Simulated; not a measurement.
Cd₂TeSe (space group P3m1, No. 156): coordinates from a relaxation with the program, DFT PBE, scalar-relativistic, plane waves, PAW.

```
Cd Te Se
1.0
     4.53112    0.00000    0.00000
    -2.26556    3.92407    0.00000
     0.00000    0.00000    7.41685
Cd Te Se
2 1 1
Direct
  0.66667 0.33333 0.48402
  0.00000 0.00000 0.01432
  0.00000 0.00000 0.62754
  0.66667 0.33333 0.12213
```

Bonds are taken as Cd–Se below 3.1 Å and Cd–Te below 3.2 Å. The graph is simplified in the usual way: terminal and isolated atoms are pruned, two-connected atoms become edges.

What net does this leave?

The result is a uninodal 4-connected, three-periodic net: Cd, Te and Se are 4-connected nodes. It is the lon net, known from lonsdaleite, wurtzite and tridymite. It is a single net, without interpenetration.

```csv
node,links,point symbol,coordination sequence
"Cd, Te and Se",4,6⁶,4 12 25 44 67 96
```

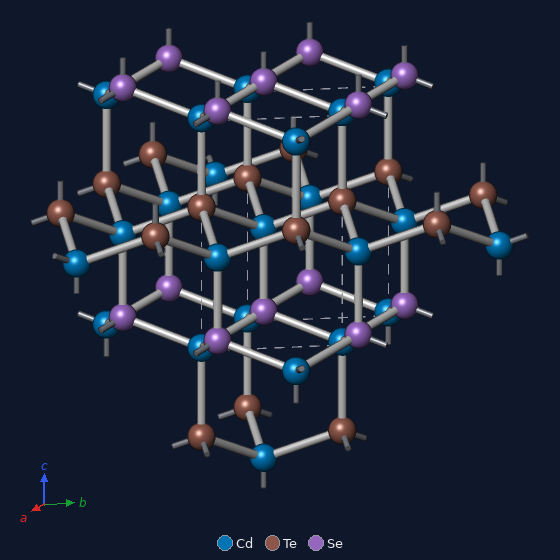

Nodes are coloured by element. Edges to nodes outside the piece are drawn as stubs.

The PBE cell relaxation behind this (4 atoms in its input) took 3.7 min of wall time on one thread of Arm Neoverse V2, with a peak memory of 0.67 GiB. The host was shared with other jobs. The program was a development build.
